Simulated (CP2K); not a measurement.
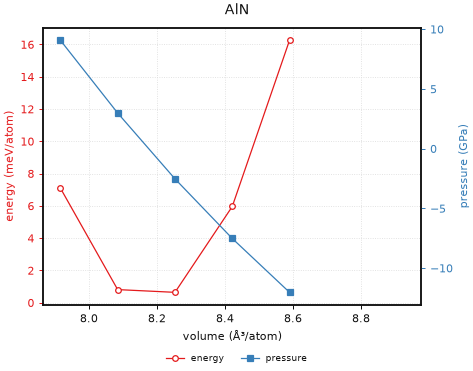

The picture above shows the energy and pressure against volume for AlN, space group Fm-3m (No. 225).

Cell as given: a = 2.877 Å, b = 2.877 Å, c = 2.877 Å, α = 60.00°, β = 60.00°, γ = 60.00°; 2 atoms.

How it was computed, with CP2K 2026.2: DFT in Gaussian orbitals with a plane-wave density, no spin polarisation; energies at scaled volumes of the given cell, shape and fractions fixed, counted from the fit's minimum, third-order Birch-Murnaghan fit. Level: r2SCAN.

- k mesh: 11×11×11
- occupations: Fermi–Dirac
- smearing width: 0.0259 eV
- potentials: GTH SCAN with UZH TZVP basis
- density cutoff: 9184 eV
- program settings: ngrids 5, basis sets Al TZVP-MOLOPT-SCAN-GTH-q3, basis sets N TZVP-MOLOPT-SCAN-GTH-q5, cutoff ry 675 Ry, rel cutoff ry 60 Ry

The points at volume 8.7583 Å³/atom and 8.9267 Å³/atom are left out of the plot. What values does the calculation give there?

```csv
volume (Å³/atom),energy (meV/atom),pressure (GPa)
8.7583,31.07,-16.11
8.9267,49.96,-19.80
```

Run time: the r2SCAN equation of state behind this (2 atoms in its input) took 9.5 min (wall time) on one thread of Intel Xeon 6975P-C (Granite Rapids). The host was shared, so the time is rough.
